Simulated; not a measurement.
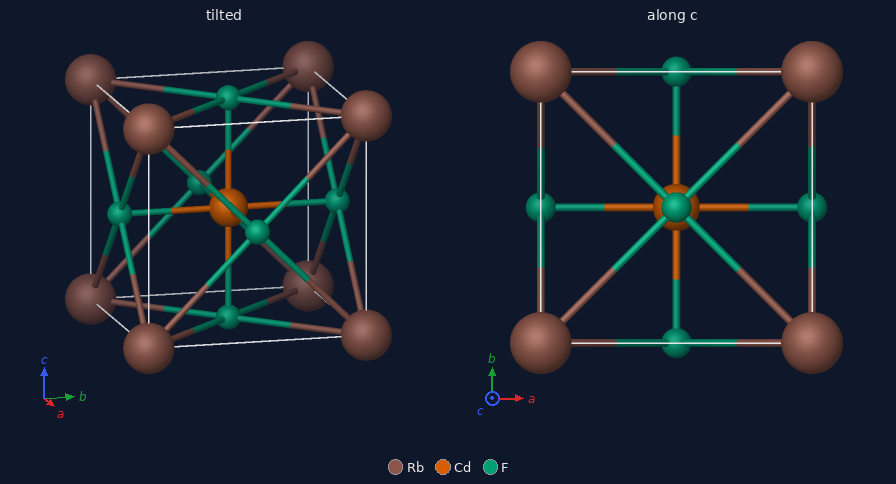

Structure drawing (ball-and-stick), viewed slightly off an axis and along the c axis. The frame is the conventional unit cell; atoms at its boundary are shown with their periodic copies.

RbCdF$_{3}$, cubic perovskite, space group Pm-3m (No. 221), a = 4.493 Å, b = 4.493 Å, c = 4.493 Å, α = 90.00°, β = 90.00°, γ = 90.00°. The initial geometry was a structure listed in the Materials Project. Earlier steps of the study may have refined or changed the cell and positions. A calculation with the program used it as input.

This one geometry was computed with an electronic-structure code (DFT, plane waves, PAW) at four levels of theory: PBE with spin-orbit coupling, PBE, LDA and r2SCAN.

> Which level gives the highest pressure at this volume, and what does that say about its equilibrium volume?

Highest: PBE with spin-orbit coupling (0.0 GPa) and PBE (0.0 GPa), which points to the largest equilibrium volume. Lowest, with the smallest volume: LDA (-6.4 GPa). Levels within 0.5 GPa of each other can't be told apart.

> How does the band gap change with the level of theory?

LDA: a gap of 2.85 eV, indirect; PBE with spin-orbit coupling: a gap of 3.15 eV, indirect; PBE: a gap of 3.16 eV, indirect; r2SCAN: a gap of 3.89 eV, indirect.

> Collect the results in a table.

| level | cutoff (eV) | k-mesh of the run's cell | gap (eV) | pressure (GPa) |
| --- | --- | --- | --- | --- |
| PBE with spin-orbit coupling | 420 | 6×6×6 | 3.15 | 0.0 |
| PBE | 420 | 6×6×6 | 3.16 | 0.0 |
| LDA | 420 | 6×6×6 | 2.85 | -6.4 |
| r2SCAN | 500 | 6×6×6 | 3.89 | -3.0 |

Gaps are taken on the k-mesh, the band path or extra points of each run.

Wall time of the runs with 5 atoms in the input: LDA single point, 39 s; PBE single point, 40 s; r2SCAN single point, 58 s; PBE single point with spin-orbit coupling, 85 s. They ran on one thread of Arm Neoverse V1. Launch command: `dft run input.yaml --threads 1 --pin off --max-ram 2560MiB --backend cpu --events-out ev --progress --plain --runs-dir out`. This isn't a like-for-like benchmark. The hosts were shared, so the times are rough. The program was a development build.
